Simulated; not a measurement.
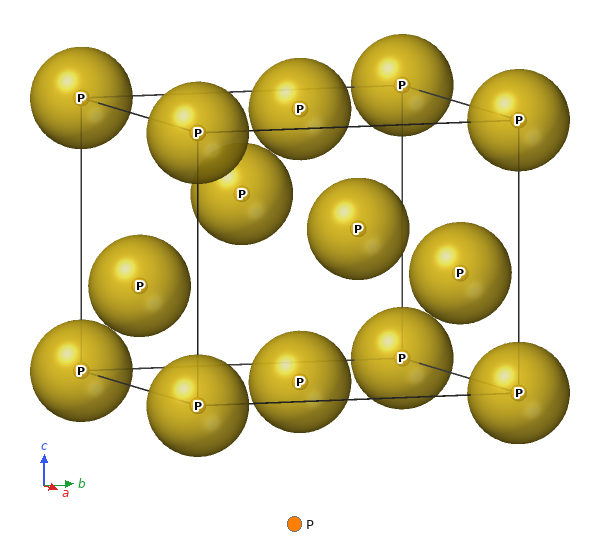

P. Isosurface of the magnetisation density (up minus down) at +0.08 e/Å³ (yellow), seen slightly off an axis.

Space group P4/nmm; a cell that goes back to a database of computed crystals (as listed there, or changed since), not necessarily the ambient phase; spin-polarised.

Method: DFT PBEsol, scalar-relativistic, plane waves, PAW.

Core electrons are frozen (PAW), and the valence fields are smoothed inside the atomic spheres.

**Where is the spin, and how is it ordered?**

The largest spin moments sit on P: +2.9 μB (×4) in one cell of 4 atoms: parallel main moments (a ferromagnetic arrangement) in this solution. The cell of the calculation (4 atoms) carries 12.0 μB of net spin moment.

Cost: the PBEsol single point behind this (4 atoms in its input) took 38 s of wall time on one thread of Arm Neoverse V2, with a peak memory of 0.89 GiB. The host was shared, so the time is rough. The program was a development build.
